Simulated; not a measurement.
Ti3Al (8 atoms in the cell), run with an electronic-structure code.

```
crystal:
  lattice:
    - [5.8160816604, 0.0, 0.0]
    - [-2.9080408302, 5.0368744683, 0.0]
    - [0.0, 0.0, 4.6941528769]
  atoms:
    - { symbol: Ti, position: [0.8302003166, 0.1697996834, 0.25] }
    - { symbol: Ti, position: [0.6604006331, 0.8302003166, 0.75] }
    - { symbol: Ti, position: [0.8302003166, 0.6604006331, 0.25] }
    - { symbol: Ti, position: [0.1697996834, 0.8302003166, 0.75] }
    - { symbol: Ti, position: [0.3395993669, 0.1697996834, 0.25] }
    - { symbol: Ti, position: [0.1697996834, 0.3395993669, 0.75] }
    - { symbol: Al, position: [0.3333333333, 0.6666666667, 0.25] }
    - { symbol: Al, position: [0.6666666667, 0.3333333333, 0.75] }
basis:
  ecutwfc: 420
kpoints:
  mp_grid: { grid: [6, 6, 8] }
hamiltonian:
  xc: pbe
scf:
  occupations: { method: gaussian, width: 5.0 }
  max_iter: 100
output:
  forces: true
  eigenvalues: true
  stress: true
```

Launched with:
```bash
dft run input.yaml --threads 2 --pin off --max-ram 5120MiB --backend cpu --events-out ev --progress --plain --runs-dir out
```

**How does the iteration go?**

The run converged; it took 7 iterations. The residual falls at every step. The input holds a fault (a smearing of electronvolts). The SCF closed all the same, which doesn't make the results meaningful for the real system.

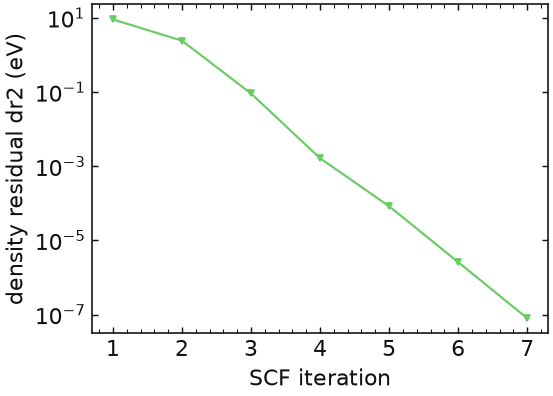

SCF iterations of a calculation: density residual dr2. The starting density is a sum of atomic densities corrected by a trained network.

Time and hardware: the run behind this (8 atoms in its input) took 12 s of wall time on 2 threads of Arm Neoverse V2, with a peak memory of 0.65 GiB. The host was shared with other jobs. The program was a development build.
